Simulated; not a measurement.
Te2Mo: several calculations on one system

### Relaxation

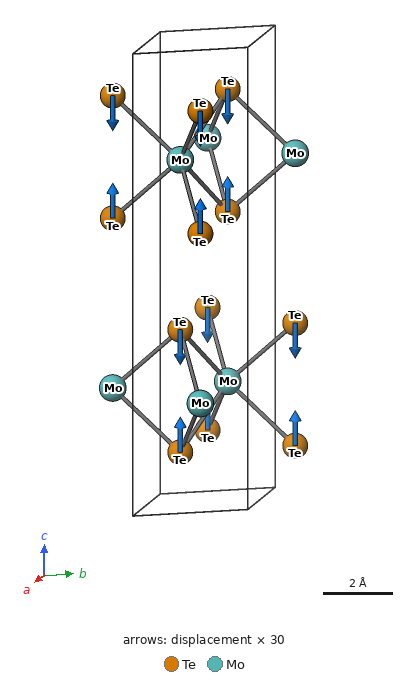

A relaxation of crystalline Te$_{2}$Mo (set up in P6_3/mmc). The starting structure is drawn; blue arrows show the displacements (the part carried along by the change of the cell is left out), magnified 30 times.

The picture is a ball-and-stick view of the cell of the calculation, seen slightly off an axis.

Case: volume × 1.03, shape and atoms relaxed.

Level of theory: DFT PBE+D3(BJ), scalar-relativistic, plane waves, PAW. Set-up: plane-wave cutoff 420 eV; k-point mesh 12 × 12 × 2; occupations gaussian; smearing width 0.02 eV; no spin polarisation; cell relaxed at fixed volume; force threshold 0.01 eV/Å; at most 30 steps.

Question: Describe the change and its energy.

Answer: The largest moves relative to the cell, 0.036 Å, are those of Te atoms. Mo stays in place. The drawn cell changes at constant volume: a = b 3.531 → 3.517 Å (−0.4 %), c 13.837 → 13.945 Å (+0.8 %). Some distances before and after: Mo–Te 2.743 → 2.723 Å. The space group stays P6_3/mmc (No. 194). The energy falls by 4.1 meV per atom in 3 accepted moves (5 points after the start). The largest force component goes from 0.38 to 0.00023 eV/Å. The pressure goes from −2.92 to −1.14 GPa. The line search rejected the trial step at point 1 of the run, counted from 0. The SCF was repeated once at an unchanged geometry on a basis and grid sized afresh for the cell, which shifted the energy by less than 0.05 meV per atom at most. The run took 26 s on 2 threads of Intel(R) Xeon(R) 6975P-C (Granite Rapids), on a shared host, peak memory 0.65 GiB.

### Relaxation

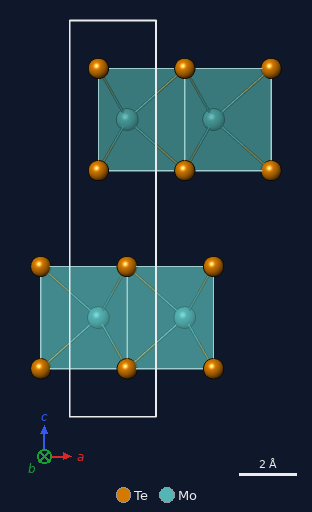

Solid Te2Mo (set up in P6_3/mmc), before the relaxation. Style: polyhedral. Shown: the cell of the calculation, repeated 2 × 1 × 1 with one cell outlined, along the b axis.

All numbers below come from an electronic-structure code, DFT PBE+D3(BJ), scalar-relativistic, plane waves, PAW.

Input file:
```yaml
crystal:
  lattice:
    - [3.5182, 0.0, 0.0]
    - [-1.7591, 3.0468505756, 0.0]
    - [0.0, 0.0, 13.9736]
  atoms:
    - { symbol: Te, position: [0.3333333333, 0.6666666667, 0.621] }
    - { symbol: Te, position: [0.6666666667, 0.3333333333, 0.121] }
    - { symbol: Te, position: [0.3333333333, 0.6666666667, 0.879] }
    - { symbol: Te, position: [0.6666666667, 0.3333333333, 0.379] }
    - { symbol: Mo, position: [0.3333333333, 0.6666666667, 0.25] }
    - { symbol: Mo, position: [0.6666666667, 0.3333333333, 0.75] }
basis:
  ecutwfc: 420
kpoints:
  mp_grid: { grid: [12, 12, 2] }
hamiltonian:
  xc: pbe
  dispersion: d3bj
scf:
  occupations: { method: gaussian, width: 0.02 }
output:
  forces: true
  stress: true
  eigenvalues: true
  write_density: true
  write_potential: true
  elf: true
  volumetric_format: npy
relax:
  adjacent_minimum: "off"
  f_tol: 0.005
  max_steps: 80
  cell: { stress_tol: 0.05 }
```

Command:
```bash
dft run input.yaml --threads 2 --pin off --max-ram 5120MiB --backend cpu --events-out ev --progress --plain --runs-dir out
```

**Where does the relaxation end?**

Over 3 accepted moves (5 points after the start) the energy falls by 23.0 meV per cell of the calculation. Largest force component: 0.17 eV/Å at the start, 0.0048 eV/Å at the end. Pressure: −0.53 GPa at the start and −0.01 GPa at the end. The line search rejected the trial step at point 1 of the run, counted from 0. The SCF was repeated once at an unchanged geometry on a basis and grid sized afresh for the cell, which shifted the energy by 1.0 meV per cell of the calculation at most. The largest moves relative to the cell, 0.050 Å, are those of Te1, Te2, Te3 and Te4. Te2 goes along −c. Mo stays in place. The drawn cell changes as follows: a = b 3.518 → 3.496 Å (−0.6 %), c 13.974 → 13.701 Å (−2.0 %); the volume changes by −3.2 %. The space group stays P6_3/mmc (No. 194).

The end point in the same view:

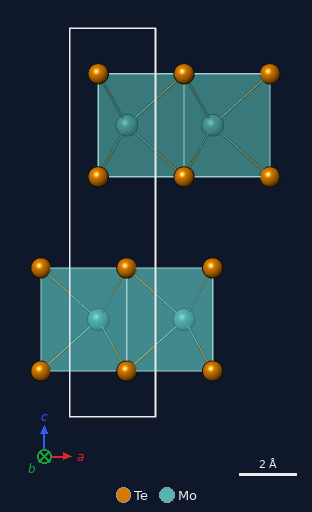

### A change

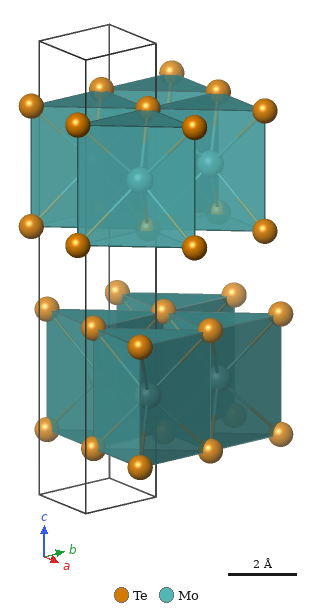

This is a crystal of Te2Mo (set up in P6_3/mmc). Style: polyhedral. Shown: the cell of the calculation, repeated 2 × 2 × 1 with one cell outlined, slightly off an axis.

Theory: DFT PBE+D3(BJ), scalar-relativistic, plane waves, PAW. Settings: plane-wave cutoff 420 eV; k-point mesh 12 × 12 × 2; occupations gaussian; smearing width 0.02 eV; no spin polarisation.

The variant: The volume is changed by −6.0 %. The cell's shape and the atoms are relaxed at that volume.

Question: What is the effect?

Answer: The energy rises by 14.9 meV per atom. Pressure: 0.0 GPa before, 3.6 GPa after. The volume changes by −6.0 %, with a = b 3.496 → 3.441 Å (−1.6 %), c 13.701 → 13.295 Å (−3.0 %). The largest moves relative to the cell, 0.061 Å, are those of Te atoms. Mo stays in place. Some distances before and after: Mo–Te 2.716 → 2.697 Å. The space group stays P6_3/mmc (No. 194).

The changed structure in the same view:

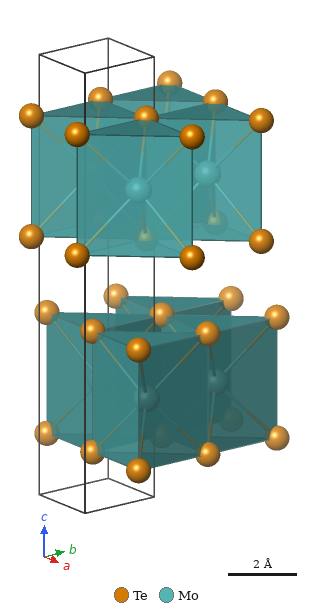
